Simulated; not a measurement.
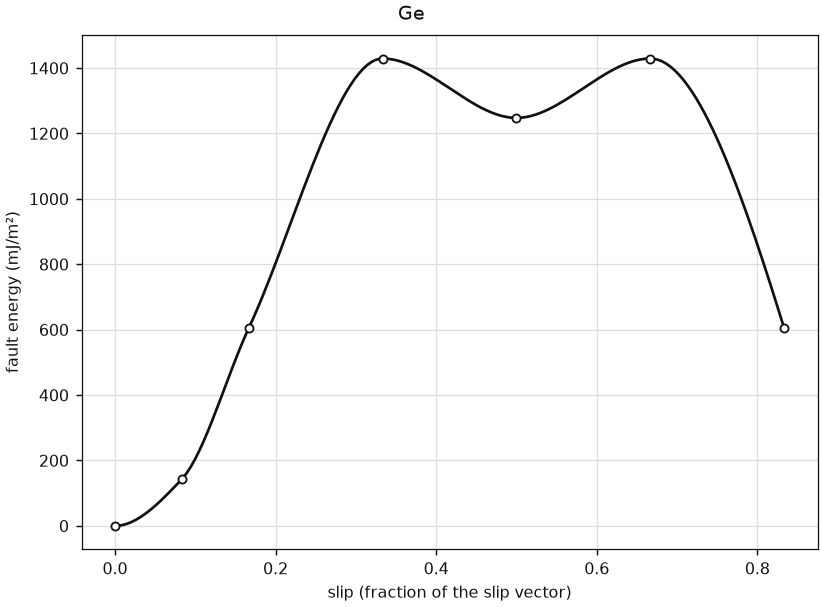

The plot gives the computed fault energy against slip for Ge, space group P6_3/mmc (No. 194).

The given structure:
```yaml
crystal:
  lattice:
    - [-3.99697, 0.00000, 0.00000]
    - [-1.99848, -3.46148, 0.00000]
    - [0.00000, 0.00000, 13.19273]
  atoms:
    - { symbol: Ge, position: [0.66667, 0.66667, 0.65646] }
    - { symbol: Ge, position: [0.66667, 0.66667, 0.15646] }
    - { symbol: Ge, position: [0.33333, 0.33333, 0.90646] }
    - { symbol: Ge, position: [0.33333, 0.33333, 0.40646] }
    - { symbol: Ge, position: [0.66667, 0.66667, 0.84354] }
    - { symbol: Ge, position: [0.66667, 0.66667, 0.34354] }
    - { symbol: Ge, position: [0.33333, 0.33333, 0.09354] }
    - { symbol: Ge, position: [0.33333, 0.33333, 0.59354] }
```

Method: rigid slide of a crystal across a plane by tilting cell vector c, one fault a cell, unrelaxed, by plane-wave density functional theory with PAW datasets, free energies less that of the undisturbed cell; scalar-relativistic. Level: PBEsol, no spin polarisation.

wave cutoff 420 eV; k mesh 13×13×4; occupations Gaussian; smearing width 0.15 eV; k shift (0, 0, 0) (mesh steps); start relaxed; height of the cut 0 (fraction of cell vector c); slip vector (1, 1) (multiples of cell vectors a and b).

The points at slip 0.6667 and 0.8333 follow from computed ones by symmetry.

**How high is the barrier to slip, and is there a metastable fault?**

The highest fault energy among the points, a lower bound to the barrier to rigid slip along this vector, is 1430 mJ/m² at slip 0.333; a local minimum of 1250 mJ/m² at slip 0.5 lies on this line, which needn't make it a metastable fault.

Run times: 4 of the runs behind this (PBEsol single point; inputs of 8 atoms) took 13 s to 1.8 min of wall time each, on 2 threads of virtual AMD Turin (Zen 5). Launch command: `dft run input.yaml --threads 2 --pin off --max-ram 5120MiB --backend cpu --events-out ev --progress --plain --runs-dir out`. The hosts were shared with other jobs. The program was a development build.
